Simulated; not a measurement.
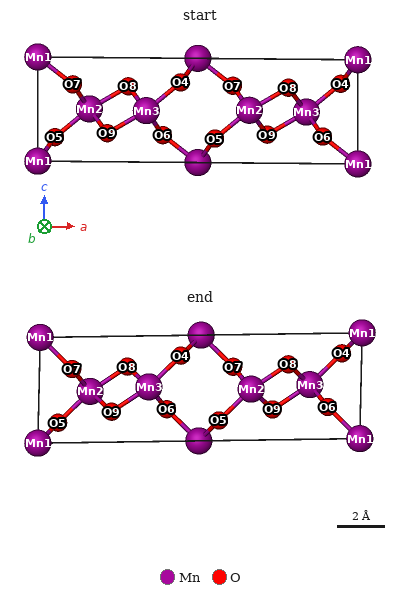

The structure of solid MnO₂ (built on the database_12 type) (coarse preliminary run) before (top) and after (bottom) a relaxation, at one scale.

Style: ball-and-stick. Shown: the conventional cell (2 times the calculation's cell), along the b axis. Lengths and directions refer to the drawn axes.

Case: structure reported for this formula (C2/m, No. 12).

Method: DFT PBE, scalar-relativistic, plane waves, PAW.

Input file:
```yaml
crystal:
  lattice:
    - [6.85, -1.4335, 0.0]
    - [6.85, 1.4335, 0.0]
    - [-0.03892, 0.0, 4.45983]
  atoms:
    - { symbol: Mn, position: [0.0, 0.0, 0.0], spin: 2.68 }
    - { symbol: Mn, position: [0.661, 0.661, 0.506], spin: 2.7 }
    - { symbol: Mn, position: [0.339, 0.339, 0.494], spin: 2.7 }
    - { symbol: O, position: [0.4465, 0.4465, 0.768] }
    - { symbol: O, position: [0.5535, 0.5535, 0.232] }
    - { symbol: O, position: [0.8905, 0.8905, 0.26] }
    - { symbol: O, position: [0.1095, 0.1095, 0.74] }
    - { symbol: O, position: [0.783, 0.783, 0.726] }
    - { symbol: O, position: [0.217, 0.217, 0.274] }
basis:
  ecutwfc: 420
kpoints:
  mp_grid: { grid: [6, 6, 4] }
hamiltonian:
  xc: pbe
scf:
  occupations: { method: gaussian, width: 0.1 }
  lower_state_search: "off"
output:
  forces: true
  stress: true
  eigenvalues: true
  populations: true
magnetization:
  spin_polarized: true
relax:
  adjacent_minimum: "off"
  f_tol: 0.04
  max_steps: 70
  cell: { stress_tol: 0.4 }
```

Command:
```bash
dft run input.yaml --threads 4 --pin off --max-ram 10240MiB --backend cpu --events-out ev --progress --plain --runs-dir out
```

Question: Summarise the run.

Answer: The largest moves relative to the cell, 0.23 Å, are those of O6 and O7. O7 goes roughly along [−1 0 −3]. By element the largest moves are O 0.23 Å, Mn 0.11 Å. Cell: a 13.700 → 13.782 Å (+0.6 %), b 2.867 → 2.874 Å (+0.2 %), c 4.460 → 4.528 Å (+1.5 %), β 90.5° → 87.9°. Volume +2.3 %. Among the contacts that change: Mn1–O6 1.904 → 1.926 Å, Mn2–O9 1.931 → 1.913 Å, Mn1–O4 1.910 → 1.894 Å, Mn2–O8 1.931 → 1.916 Å. Bond angles that change, for instance: Mn2–O8–Mn3 94.2° → 98.5°, O8–Mn3–O9 85.8° → 81.5°, O4–Mn3–O8 88.0° → 91.5°. The space group stays C2/m (No. 12). Over 5 accepted moves (8 points after the start) the energy falls by 0.237 eV per cell of the calculation. Largest force component: 1.3 eV/Å at the start, 0.029 eV/Å at the end. The pressure goes from −1.54 to 0.06 GPa. The line search rejected the trial step at point 4 of the run, counted from 0. The SCF was repeated twice at an unchanged geometry on a basis and grid sized afresh for the cell, which shifted the energy by 14.3 meV per cell of the calculation at most.

The PBE cell relaxation behind this (9 atoms in its input) needed 37 s of wall time on 4 threads of Intel Xeon 6975P-C (Granite Rapids), with a peak memory of 0.72 GiB. The host was shared, and the program was a development build.
